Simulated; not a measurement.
## WSi₆: geometry relaxation (part 2 of 2)

WSi₆ (slab, 7 atoms in the cell); DFT PBEsol, scalar-relativistic, plane waves, PAW, spin-polarised; cutoff 420 eV, 9×9×1 k-mesh, Gaussian smearing of 0.05 eV, collinear spins. The structure derives from a Materials Project entry. The input holds or restrains some coordinates. It belongs to a series of runs on one base structure; here: W over the place (0/6, 3/6) of the surface cell, its height relaxed.

Geometry of the input (Å; fractional positions):
```
3.8249  0.0000  0.0000
-1.9124  3.3125  0.0000
0.0000  0.0000  26.1211
Si 0.6667  0.3333  0.3254
Si 0.3333  0.6667  0.3559
Si 0.3333  0.6667  0.4465
Si 0.6667  0.3333  0.4756
Si 0.6667  0.3333  0.5673
Si 0.3333  0.6667  0.5929
W  0.3333  1.1667  0.6680
```

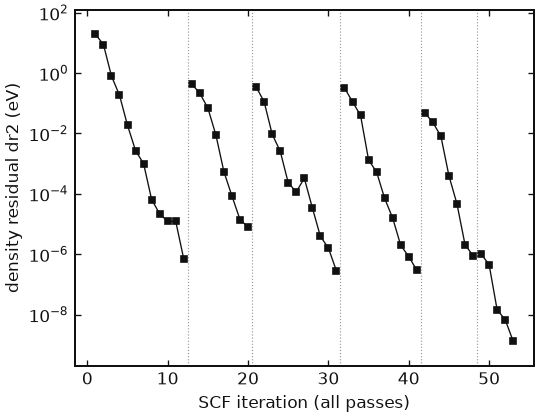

Figure 1. Convergence of the self-consistent field: density residual dr2 against the SCF iteration. The dotted lines part the SCF passes of the relaxation: geometry steps, rejected trials and re-solves on a re-selected basis. The 6 passes take 5 to 12 iterations each, 53 in all.

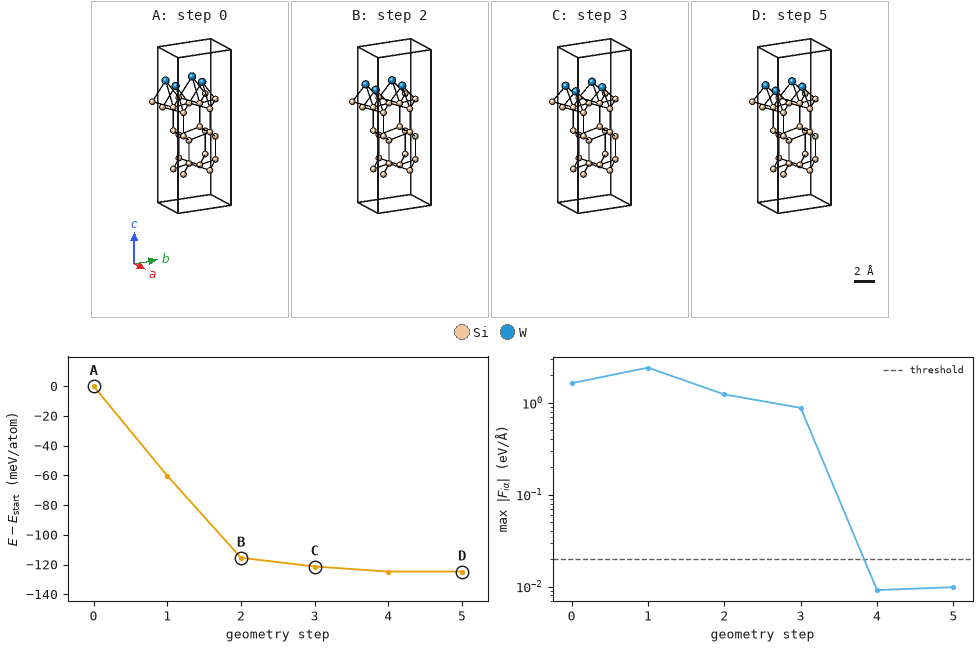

Figure 2. Frames of the restrained relaxation (ball-and-stick view of the 2 × 2 repeat of the cell, with the vacuum cut short, with bonded neighbours outside it, seen slightly off an axis) above the curves, on which the letters mark them (the first geometry is step 0 here and step 1 in the log).

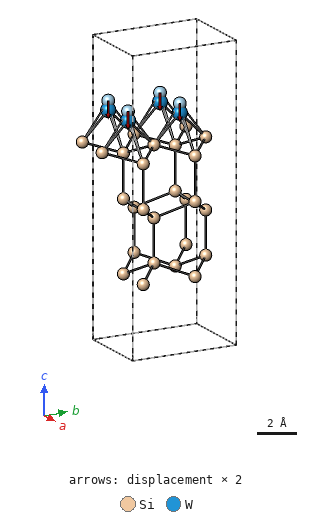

Figure 3. Start (faint) and end (solid) with the displacements as red arrows, magnified 2 times (ball-and-stick view of the 2 × 2 repeat of the cell, with the vacuum cut short, with bonded neighbours outside it, seen slightly off an axis). Over 5 geometry steps the energy falls by 125 meV per atom. The largest force component left free by the constraints goes from 1.6 to 0.0098 eV/Å. The atom that moves furthest is W7 (0.49 Å). Si stays in place. The lattice vectors keep their values. Among the contacts that change: Si5–W7 2.853 → 2.408 Å, Si6–W7 2.738 → 2.412 Å. Among the angles that change: W7–Si6–W7 88.6° → 104.9°, Si6–W7–Si6 88.6° → 104.9°, Si5–W7–Si6 48.7° → 57.2°. (Atoms are counted from 1 in the order of the input.)

```
WARN: The output density's exchange-correlation potential varies sharply where the density is thin. Do not read a vacuum level from v_tot or v_xc, or from such a field of the output density. On a cell that repeats whose density bears no net charge and no dipole along the vacuum's axis use v_es (v_loc + v_h of the components); under efield.dipole_correction with no amplitude use v_es + v_field, which holds any external_charges[].barrier, or the levels of the report's work_function block, which leave it out; under a non-zero efield.amplitude the vacuum is tilted and has no level; on a cell that repeats and bears such a dipole with no correction it is tilted too, and efield.dipole_correction with no amplitude gives each side of its ramp a level where efield: is served; in a cell that repeats whose density bears a net charge (total_charge, or a fill off its count) it is curved and has none; of a slab under crystal.periodic whose density bears no net charge use v_es, which has a level on each side, short of where the two are joined; of another it falls or rises all the way out and has none; of a slab beside external_charges read slab_vacuum_level instead, which it has where they leave it neutral. The grid or the basis barely resolves most such structure, and the values can differ between equally converged runs; as a rule a tighter scf.convergence.dr2_threshold does not remove it. Where the density itself ripples (under the LDA too) a higher basis.ecutwfc lessens it. The files hold the spikes' plane waves up to the density's cutoff. Files: v_tot_of_output_density and the like, and their columns of v_z.tsv (output.write_potential); v_xc_of_output_density and the like, and their columns of v_comp_z.tsv (output.write_potential_components). Measured: with its Gaussian average of σ = 0.25 Å subtracted twice, the exchange-correlation potential is over 0.1 eV at 26 of the grid points where the equally averaged density (valence and model cores) is under 1e-3 e/Å³, and 0.179 eV at the most among them, at an averaged density of 3.3e-9 e/Å³. See output.write_potential in the manual, Limitations
SCF converged after 5 iterations
Magnetization: -1.0384 μB (18.4808 up, 19.5192 down)
Absolute magnetization: 1.0616 μB (∫|ρ↑−ρ↓|, with the PAW one-centre terms)
Spin contamination: 0.0296 ħ² per cell (⟨S²⟩ above its minimum at these occupations)
Per-site moments (μB) at R_I (Å): [(-0.20162766611999547, 0.9684117029052693), (-0.029293300956826654, 0.9684117029052693), (-0.046783160741878445, 0.9636467155961935), (-0.017707878797726936, 0.9636467155961935), (-0.015764666550574718, 0.95199867756322), (-0.01386692579364256, 0.95199867756322), (-0.09604227188855136, 0.993392190086901)]
Free energy (F): -13978.835773 eV
Harris-Foulkes:  -13978.835773 eV  (|F-HF|=9.02e-10)
Internal energy: -13978.830242 eV  (E = F + TS)
E sigma→0 (E₀):  -13978.833007 eV
Entropy (-TS):   -0.005531 eV (-0.790 meV/atom)
Fermi energy:    0.663740 eV
Dipole field:    D = 0.014218 V/Å  (p = 0.026003 e·Å, saw-weighted, corrected)
Work function:   Φ+ = 4.3919 eV   Φ− = 4.7632 eV
Levels:          The Fermi level and band energies are counted from a zero that moves with the ramp; work functions are not
--- Per-component energies (eV) ---
  E_band       = -487.379812
  E_kinetic    = 689.151108
  E_local      = -17169.457660  (includes V_loc(G=0)·N_el)
  E_nonlocal   = 163.944478
  E_hartree    = 8242.789557
  E_xc         = -588.825140
  E_vxc        = -513.623549  (∫ρ·V_xc dr)
  E_paw        = -11430.147345  (= ΣΔE_a)
  E_vpaw       = -142.505644  (= ΣTr[D̂ρ^β])
  E_aug_tail   = -0.000022  (compensation charges beyond the density's cutoff)
  E_efield     = 0.000185  (sawtooth field / dipole correction)
  E_vefield    = -0.470937  (∫n·V_field dr)
  E_ewald      = 6113.303441
  E_core_change = 0.411156  (= ΣΔE_core)
  E_smearing   = -0.005531  (= −TS)
  E_closure    = 0.000000  (closes the sum)
  Σ components = -13978.835773   (vs F -13978.835773, Δ=0.00e0)
--- Forces (eV/Å), atoms counted from 1 ---
  atom   1  Si    -0.00659675    -0.00380863     0.41611615
  atom   2  Si    -0.00575836    -0.00332459    -0.59201119
  atom   3  Si     0.00436116     0.00251792     0.06016665
  atom   4  Si    -0.16906832    -0.09761164     0.35315502
  atom   5  Si     0.66606760     0.38455431    -0.92921093
  atom   6  Si    -0.48196668    -0.27826359     0.68194507
  atom   7  W     -0.00703763    -0.00406318     0.00984000
  max |Σ_I F_I| component: 1.02e-6 eV/Å
--- Band table (eV; the first three rows and the last of 50) ---
  k-point 0 ↑: bands = ["-73.2200", "-37.5226", "-37.4351", "-37.4107", "-11.4726", "-10.6650", "-9.5590", "-5.8272", "-3.9747", "-2.4064", "-2.0812", "-1.0995", "-0.9399", "-0.4278", "-0.3659", "-0.0692", "0.3539", "0.5248", "0.5310", "0.9002", "1.2329", "2.1338", "2.2229", "2.5247", "3.1869", "3.3999", "3.8227", "4.1610"]
  k-point 1 ↑: bands = ["-73.2199", "-37.5223", "-37.4366", "-37.4145", "-11.3278", "-10.5200", "-9.4122", "-5.7254", "-3.8961", "-3.0150", "-2.0825", "-1.5526", "-1.3966", "-0.6972", "-0.5300", "-0.4622", "-0.1116", "0.2680", "0.5069", "0.9888", "1.1969", "1.7948", "2.6012", "3.0775", "3.5258", "3.6655", "3.9873", "4.4972"]
  k-point 2 ↑: bands = ["-73.2197", "-37.5217", "-37.4409", "-37.4234", "-10.9011", "-10.0934", "-8.9792", "-5.6030", "-4.3755", "-3.6719", "-2.7264", "-2.4682", "-2.2206", "-1.2716", "-1.1737", "-0.5451", "-0.2520", "0.0442", "0.5720", "0.8158", "1.1437", "1.6421", "2.2240", "3.1293", "3.7118", "4.2833", "4.5582", "4.9150"]
  k-point 24 ↓: bands = ["-73.2753", "-37.5911", "-37.5593", "-37.4842", "-9.2919", "-8.5629", "-7.6973", "-7.2229", "-6.7518", "-5.7456", "-4.0409", "-3.4532", "-2.7688", "-2.5011", "-2.0497", "-1.7082", "-0.3308", "0.0619", "0.4397", "1.3497", "1.4692", "2.2383", "2.3308", "2.5639", "2.9172", "3.6031", "3.6790", "4.2980"]
--- Relaxed structure (6 steps of the walk, 6 accepted, 0 SCFs on fresh bases) ---
  F+E_penalty+E_count = -13978.83577281 eV   max|allowed force component| = 9.840e-3 eV/Å
  atoms:
    - { symbol: Si, position: [0.6666666667, 0.33333333335000004, 0.325407034] }
    - { symbol: Si, position: [0.33333333330000003, 0.6666666666500001, 0.3559122531000001] }
    - { symbol: Si, position: [0.33333333330000003, 0.6666666666500001, 0.44646421] }
    - { symbol: Si, position: [0.6666666667, 0.33333333335000004, 0.47564078630000006] }
    - { symbol: Si, position: [0.6666666667, 0.33333333335000004, 0.5672640819] }
    - { symbol: Si, position: [0.33333333330000003, 0.6666666666500001, 0.5929366410000001] }
    - { symbol: W, position: [0.3333333333000001, 1.1666666666500003, 0.6491971792017215] }
--- Löwdin populations: 7 sites ---
  site symbol       q [e]    m [muB]
     0     Si      3.9463    -0.6552
     1     Si      3.9767    -0.0062
     2     Si      3.9467    -0.1028
     3     Si      3.9353    -0.0319
     4     Si      3.8609    -0.0305
     5     Si      4.0590    -0.0218
     6      W     13.8339    -0.1716
  spilling = 0.011609 (of n_electrons = 38.000000)
```

**Trajectory as extended XYZ (Å, eV, eV/Å), 6 frames, from step=1 to step=6**
```
7
Lattice="3.8249 0.0000 0.0000 -1.9124 3.3125 0.0000 0.0000 0.0000 26.1211" Properties=species:S:1:pos:R:3:forces:R:3 step=1 energy=-13977.96272
Si    1.9124    1.1041    8.5000   -0.0293  -0.0169   0.3967
Si    0.0000    2.2083    9.2968    0.0185   0.0107  -0.5475
Si    0.0000    2.2083   11.6622    0.0183   0.0106  -0.0197
Si    1.9124    1.1041   12.4243   -0.1304  -0.0753   0.0728
Si    1.9124    1.1041   14.8176    0.1925   0.1111  -0.1967
Si    0.0000    2.2083   15.4882   -0.2945  -0.1700   1.9295
W    -0.9562    3.8645   17.4482    0.2249   0.1299  -1.6353
7
Lattice="3.8249 0.0000 0.0000 -1.9124 3.3125 0.0000 0.0000 0.0000 26.1211" Properties=species:S:1:pos:R:3:forces:R:3 step=2 energy=-13978.38445
Si    1.9124    1.1041    8.5000    0.0047   0.0027   0.3950
Si    0.0000    2.2083    9.2968   -0.0133  -0.0077  -0.5868
Si    0.0000    2.2083   11.6622    0.0061   0.0035   0.0634
Si    1.9124    1.1041   12.4243   -0.2328  -0.1344   0.2235
Si    1.9124    1.1041   14.8176    0.4012   0.2316   0.1402
Si    0.0000    2.2083   15.4882   -0.4913  -0.2836   2.1810
W    -0.9562    3.8645   17.2532    0.3251   0.1877  -2.4168
7
Lattice="3.8249 0.0000 0.0000 -1.9124 3.3125 0.0000 0.0000 0.0000 26.1211" Properties=species:S:1:pos:R:3:forces:R:3 step=3 energy=-13978.77076
Si    1.9124    1.1041    8.5000   -0.0075  -0.0043   0.4209
Si    0.0000    2.2083    9.2968   -0.0083  -0.0048  -0.5908
Si    0.0000    2.2083   11.6622    0.0064   0.0037   0.0541
Si    1.9124    1.1041   12.4243   -0.1962  -0.1133   0.2976
Si    1.9124    1.1041   14.8176    0.5231   0.3020  -0.3165
Si    0.0000    2.2083   15.4882   -0.5215  -0.3011   1.3691
W    -0.9562    3.8645   17.0582    0.2041   0.1178  -1.2346
7
Lattice="3.8249 0.0000 0.0000 -1.9124 3.3125 0.0000 0.0000 0.0000 26.1211" Properties=species:S:1:pos:R:3:forces:R:3 step=4 energy=-13978.81200
Si    1.9124    1.1041    8.5000   -0.0083  -0.0048   0.4165
Si    0.0000    2.2083    9.2968   -0.0037  -0.0022  -0.5951
Si    0.0000    2.2083   11.6622    0.0045   0.0026   0.0638
Si    1.9124    1.1041   12.4243   -0.1489  -0.0859   0.3779
Si    1.9124    1.1041   14.8176    0.7745   0.4471  -1.3821
Si    0.0000    2.2083   15.4882   -0.4399  -0.2540   0.2385
W    -0.9562    3.8645   16.9030   -0.1782  -0.1029   0.8808
7
Lattice="3.8249 0.0000 0.0000 -1.9124 3.3125 0.0000 0.0000 0.0000 26.1211" Properties=species:S:1:pos:R:3:forces:R:3 step=5 energy=-13978.83577
Si    1.9124    1.1041    8.5000   -0.0065  -0.0038   0.4161
Si    0.0000    2.2083    9.2968   -0.0058  -0.0033  -0.5921
Si    0.0000    2.2083   11.6622    0.0043   0.0025   0.0603
Si    1.9124    1.1041   12.4243   -0.1691  -0.0976   0.3534
Si    1.9124    1.1041   14.8176    0.6657   0.3843  -0.9292
Si    0.0000    2.2083   15.4882   -0.4816  -0.2781   0.6821
W    -0.9562    3.8645   16.9578   -0.0069  -0.0040   0.0091
7
Lattice="3.8249 0.0000 0.0000 -1.9124 3.3125 0.0000 0.0000 0.0000 26.1211" Properties=species:S:1:pos:R:3:forces:R:3 step=6 energy=-13978.83577
Si    1.9124    1.1041    8.5000   -0.0066  -0.0038   0.4161
Si    0.0000    2.2083    9.2968   -0.0058  -0.0033  -0.5920
Si    0.0000    2.2083   11.6622    0.0044   0.0025   0.0602
Si    1.9124    1.1041   12.4243   -0.1691  -0.0976   0.3532
Si    1.9124    1.1041   14.8176    0.6661   0.3846  -0.9292
Si    0.0000    2.2083   15.4882   -0.4820  -0.2783   0.6819
W    -0.9562    3.8645   16.9578   -0.0070  -0.0041   0.0098
```

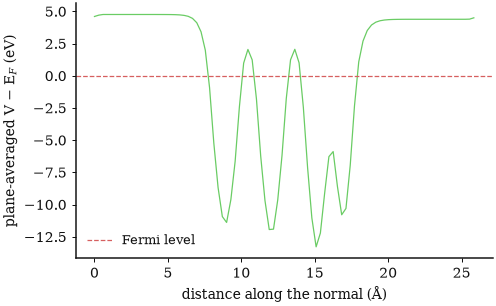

Figure 4. Plane average of the electrostatic potential energy of an electron across the cell, from the Fermi level. The vacuum level lies 4.39 eV above the Fermi level on the upper side and 4.76 eV on the lower.

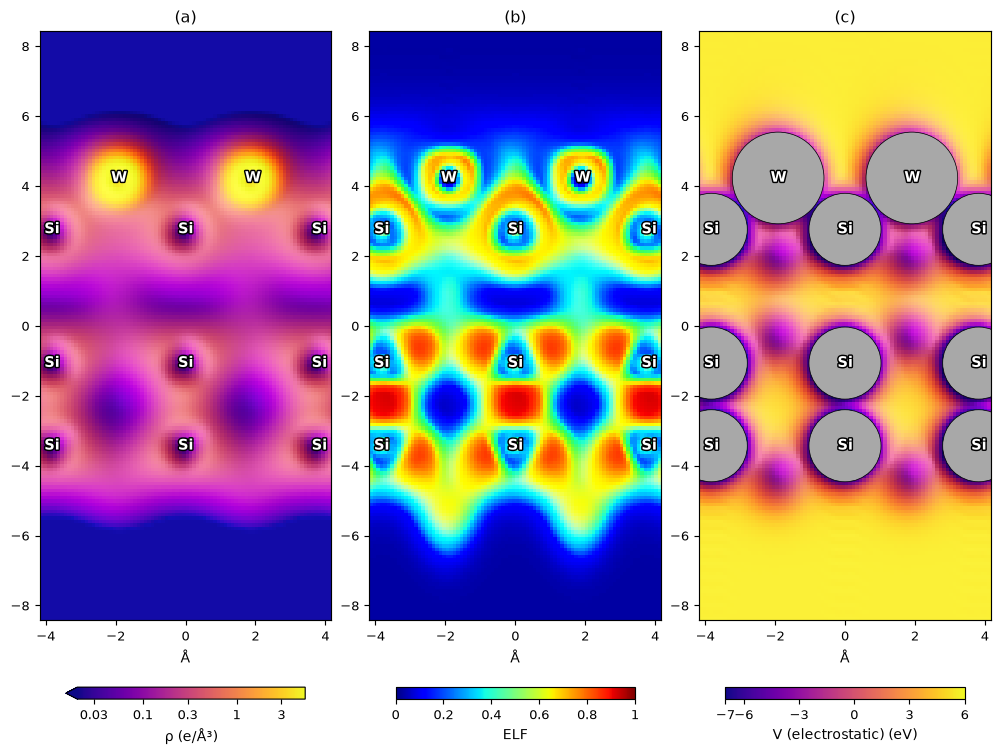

Figure 5. (a) valence charge density (pseudo); (b) electron localisation function; (c) electrostatic potential (local pseudopotential plus Hartree) felt by an electron on the (100) plane of the calculation cell, a cut from vacuum to vacuum. Grey discs, where drawn, cover atomic cores. Atoms in the plane: Si and W. Si–W (2.41 Å): the density is about 0.62 e/Å³ at the midpoint; the ELF is about 0.55 at the midpoint. The density dies away to nearly zero in the vacuum. The strong features right at W lie inside the PAW spheres (semicore, d or f shells) and say nothing about bonding. The fields are those of the smooth PAW valence density.

**Key numbers**

| quantity | value |
| --- | --- |
| outcome | converged under the restraints of the input |
| electrons treated | 38 |
| free energy | −13978.8358 eV |
| work function, top face | 4.39 eV |
| work function, bottom face | 4.76 eV |
| Fermi energy | 0.664 eV |
| gap on the k-point mesh | none (metallic) |
| net moment of the cell | −1.04 μB |
| integrated absolute moment | 1.06 μB |
| final volume | 330.95 Å³ |
| work function (upper face) | 4.39 eV |
| largest force (length of the vector) at the end, held atoms and coordinates included | 1.206 eV/Å |
| hardware | 1 thread of Arm Neoverse V2, 24 GiB of memory available, shared host |
| wall time | 6.9 min |
| peak memory | 0.87 GiB |

The program warns: the exchange-correlation potential is rough where the density is thin. Spin–orbit coupling is left out, which matters for W.
